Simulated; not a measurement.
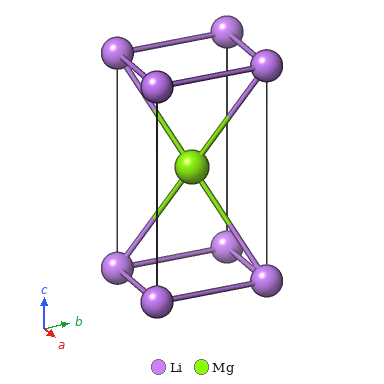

System: LiMg, space group Cmmm (No. 65). The picture shows the cell.

Starting cell:
```xyz
2
Lattice="1.7246 -2.4619 0.0000 1.7246 2.4619 0.0000 0.0000 0.0000 4.8884" Properties=species:S:1:pos:R:3 pbc="T T T"
Li    0.0000    0.0000    0.0000
Mg    1.7246    0.0000    2.4442
```

Calculation: deformation of a crystal at fixed volume, lengths along the axis scaled against those across it, fractional coordinates fixed, by plane-wave density functional theory with PAW datasets, free energies less that of the undisturbed cell, pressure positive in compression; scalar-relativistic. Level: LDA, no spin polarisation.

- wave cutoff: 420 eV
- k mesh: 18×18×12
- occupations: Gaussian
- smearing width: 0.15 eV
- k shift: (0, 0, 0) (mesh steps)
- start: as given
- path: axial
- axis direction: (0, 0, 1) (Cartesian unit vector)

Predict the energy change and pressure against relative axial ratio. The relative axial ratio takes the values 0.85, 0.92, 1.00, 1.10, 1.20.

The energy change is 29.08 meV/atom at relative axial ratio 0.85 and 78.59 meV/atom at 1.20; the lowest computed point is at relative axial ratio 1.00 (0.00 meV/atom). The pressure rises from −1.536 GPa at relative axial ratio 0.85 to 0.086 GPa at 1.20.

```tsv
axial ratio relative to the start	energy change (meV/atom)	pressure (GPa)
0.85	29.08	-1.536
0.92	8.79	-1.435
1.00	0.00	-1.225
1.10	19.23	-0.749
1.20	78.59	0.086
```

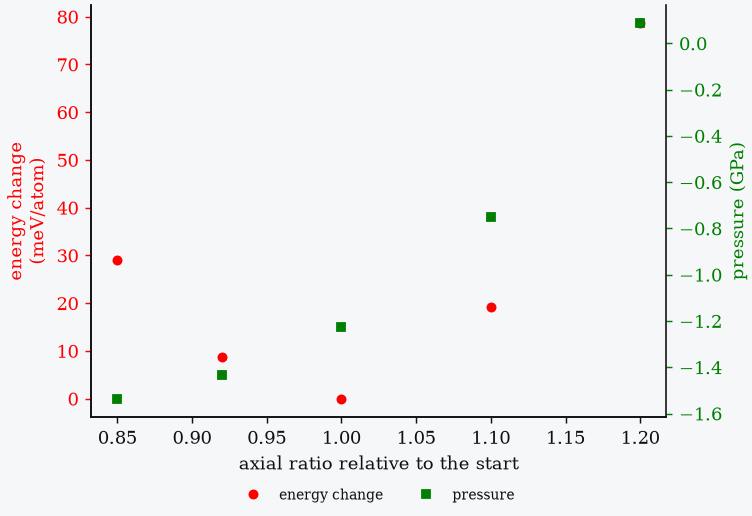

Limits of the calculation: reference crystal is not relaxed; the atomic fractions, and in a volume scan the shape, are frozen while scaling, which makes layered, chain and framework solids too stiff.

Timing: 5 of the runs behind this (LDA single point; inputs of 2 atoms) took 10 to 14 s of wall time each (median 11 s), on one thread (processor not recorded). The program was a development build.
